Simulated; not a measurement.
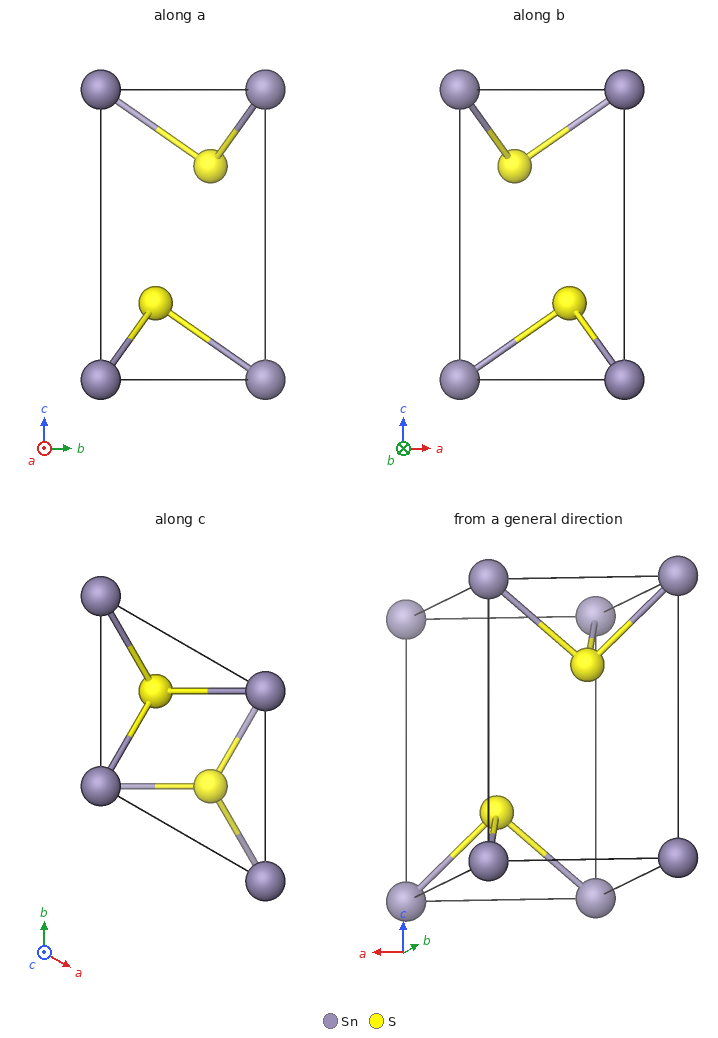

The figure gives a ball-and-stick picture of the atoms, viewed along the a axis, along the b axis, along the c axis and from a general direction. The conventional unit cell is outlined; an atom on or near a face, edge or corner is repeated at each equivalent position.

Pairs joined by sticks: S–Sn up to 3.17 Å (cut-off distances).

Q: Give the chemical formula.

A: SnS₂. The cell holds 1 Sn, 2 S, counting shared atoms by their share.

Q: Identify the Bravais lattice.

A: Primitive hexagonal lattice; the crystal system is trigonal.

Q: How far does the bonding extend?

A: The contacts within bonding distance build SnS2 layers parallel to (001).

Origin of the cell: a measured structure from the Crystallography Open Database. Earlier steps of the study may have refined or changed the cell and positions. It went into a calculation with the program.

At this level of theory the cell isn't at rest (compressed, at 9 GPa), so its distances can differ from those at equilibrium, the more so the softer the solid.

Timing: the PBE single point behind this (3 atoms in its input) needed 9.3 s on one thread of Intel Xeon at 2.7 GHz, with a peak memory of 0.34 GiB. Launch command: `dft run input.yaml --threads 1 --pin off --max-ram 2560MiB --backend cpu --events-out ev --progress --plain --runs-dir out`. The host was shared with other jobs. The program was a development build.
